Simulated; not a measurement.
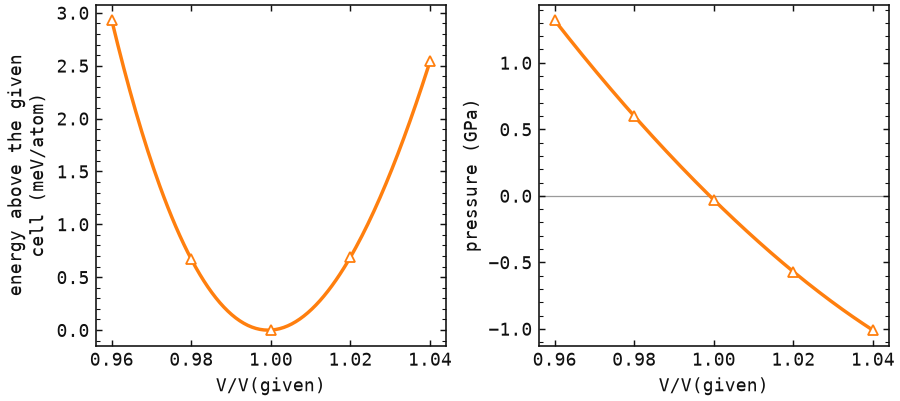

Plotted: energy above the given cell and pressure against V/V(given) for HgF, space group I4/mmm (No. 139).

Starting cell:
```yaml
crystal:
  lattice:
    - [-1.87563, 1.87563, 5.47304]
    - [1.87563, -1.87563, 5.47304]
    - [1.87563, 1.87563, -5.47304]
  atoms:
    - { symbol: Hg, position: [0.11647, 0.11647, 0.00000] }
    - { symbol: Hg, position: [0.88353, 0.88353, 0.00000] }
    - { symbol: F, position: [0.31337, 0.31337, 0.00000] }
    - { symbol: F, position: [0.68663, 0.68663, 0.00000] }
```

Calculation: plane-wave density functional theory, PAW datasets, Gaussian smearing 0.05 eV: equation of state, the given zero-pressure cell scaled in volume with shape and atoms relaxed (as far as symmetry leaves them free). Level: PBE with D3(BJ), no spin polarisation. The state reached is without moments.

```json
{"setting": "exact exchange fraction", "value": "0"}
{"setting": "fraction rule", "value": "fixed"}
{"setting": "exchange screening", "value": "0 1/Å"}
{"setting": "wave cutoff", "value": "420 eV"}
{"setting": "k mesh", "value": "10×10×10"}
```

V(given) is 19.25 Å³/atom.

Q: Where is the energy above the given cell lowest, and are there other minima?

A: The lowest computed point is at V/V(given) 1.00 (0.00 meV/atom), and no other minimum shows.

Q: What does the pressure do across the range?

A: It falls from 1.32 GPa at V/V(given) 0.96 to −1.01 GPa at 1.04, and changes sign near 1.00.

Q: What does the calculation give for the bulk modulus?

A: 28.4 GPa.

Note: no spin-orbit coupling, which matters for these elements.

Cost: 5 of the runs behind this (inputs of 4 atoms) took 13 to 16 s of wall time each (median 13 s), on 4 threads of Arm Neoverse V2. Launch command: `dft run input.yaml --threads 4 --pin off --max-ram 8192MiB --backend cpu --events-out ev --progress --plain --runs-dir out`. The hosts were shared, and the program was a development build.
